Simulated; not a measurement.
System: KTaO₃, space group Pm-3m (No. 221).

Starting cell:
```yaml
crystal:
  lattice:
    - [3.98830, 0.00000, 0.00000]
    - [0.00000, 3.98830, 0.00000]
    - [0.00000, 0.00000, 3.98830]
  atoms:
    - { symbol: K, position: [0.50000, 0.50000, 0.50000] }
    - { symbol: Ta, position: [0.00000, 0.00000, 0.00000] }
    - { symbol: O, position: [0.50000, 0.00000, 0.00000] }
    - { symbol: O, position: [0.00000, 0.50000, 0.00000] }
    - { symbol: O, position: [0.00000, 0.00000, 0.50000] }
```

Calculation: deformation of a crystal at fixed volume, lengths along the axis scaled against those across it, fractional coordinates fixed, by plane-wave density functional theory with PAW datasets, free energies less that of the undisturbed cell, pressure positive in compression; scalar-relativistic. Level: PBE, no spin polarisation.

wave cutoff 420 eV; k mesh 8×8×8; occupations Gaussian; smearing width 0.05 eV; k shift (0, 0, 0) (mesh steps); start as given; path tetragonal; axis direction (0, 0, 1) (Cartesian unit vector).

What does the calculation give for the energy change and pressure against relative axial ratio? The relative axial ratio takes the values 0.650, 0.707, 0.780, 0.850, 0.920, 0.960, 1.000, 1.050, 1.100, 1.200, 1.300, 1.414, 1.500.

The energy change is 3158 meV/atom at relative axial ratio 0.650 and 1411 meV/atom at 1.500; the lowest computed point is at relative axial ratio 1.000 (0 meV/atom), in a single well. The pressure goes from 83.5 GPa at relative axial ratio 0.650 to 62.6 GPa at 1.500, not monotonically, with a low of 5.4 GPa at 1.000.

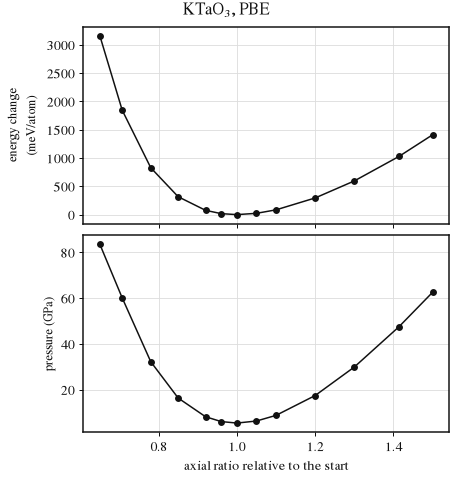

Note: atoms far too close at some points of the scan; gap closes along the scan on a mesh chosen for the insulator; reference crystal is not relaxed.

Run times: 13 of the runs behind this (PBE single point; inputs of 5 atoms) took 3.7 to 10 s of wall time each (median 7.2 s), on one thread of Arm Neoverse V1. Launch command: `dft run input.yaml --threads 1 --pin off --max-ram 2560MiB --backend cpu --events-out ev --progress --plain --runs-dir out`. The hosts were shared, so the times are rough. The program was a development build.
